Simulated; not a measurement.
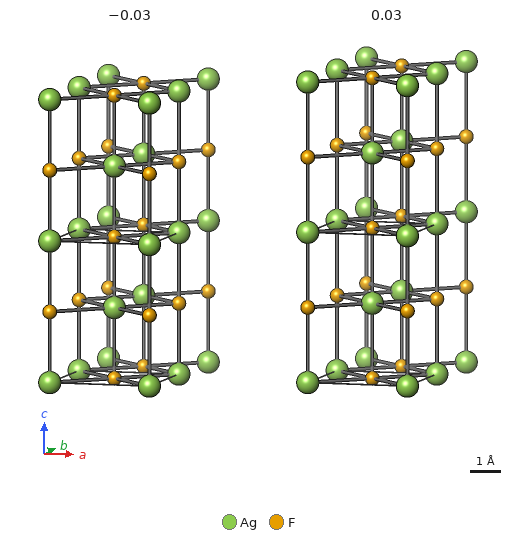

Solid AgF (set up in Fm-3m), under strain along c alone (the other axes held, atoms fixed by symmetry), with energies (extrapolated to zero smearing) counted from the relaxed crystal, which is the row at zero; the cubic crystal is set up in a tetragonal cell with a = a(cubic)/√2 and c = a(cubic). The picture shows the first and the last member. A ball-and-stick model of the cell of the calculation, repeated 1 × 2 × 2 with one cell outlined, seen slightly off an axis.

Computed with an electronic-structure code: DFT PBE+D3(BJ), scalar-relativistic, plane waves, PAW. Settings: plane-wave cutoff 420 eV; k-point mesh 12 × 12 × 8; occupations gaussian; smearing width 0.1 eV; no spin polarisation.

```tsv
strain	energy (meV/atom)	a (Å)	c (Å)
−0.03	3.87	3.507	4.811
−0.02	1.59	3.507	4.861
−0.01	0.37	3.507	4.910
0.0	0.00	3.507	4.960
0.01	?	?	?
0.02	1.33	3.507	5.059
0.03	2.96	3.507	5.108
```

**One row is withheld. What does the calculation give there?**

A parabola through three neighbouring rows (0.0, 0.02, 0.03) gives, with Lagrange weights, (0.3333)(0.00) + (1.0000)(1.33) + (−0.3333)(2.96) = 0.34 meV/atom. The calculation gives 0.34 meV/atom (a = 3.507 Å, c = 5.009 Å). The estimate is right to the digits shown. From the first member to the last: Ag–F 2.405 → 2.554 Å.

The whole series:

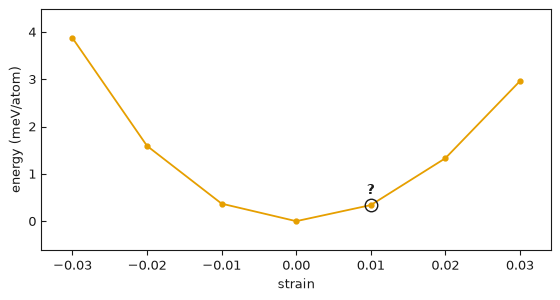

Timing: 7 of the runs behind this (PBE+D3(BJ) single point; inputs of 4 atoms) needed 6.5 to 8.9 s of wall time each (median 6.8 s), on one thread (processor not recorded). The program was a development build.
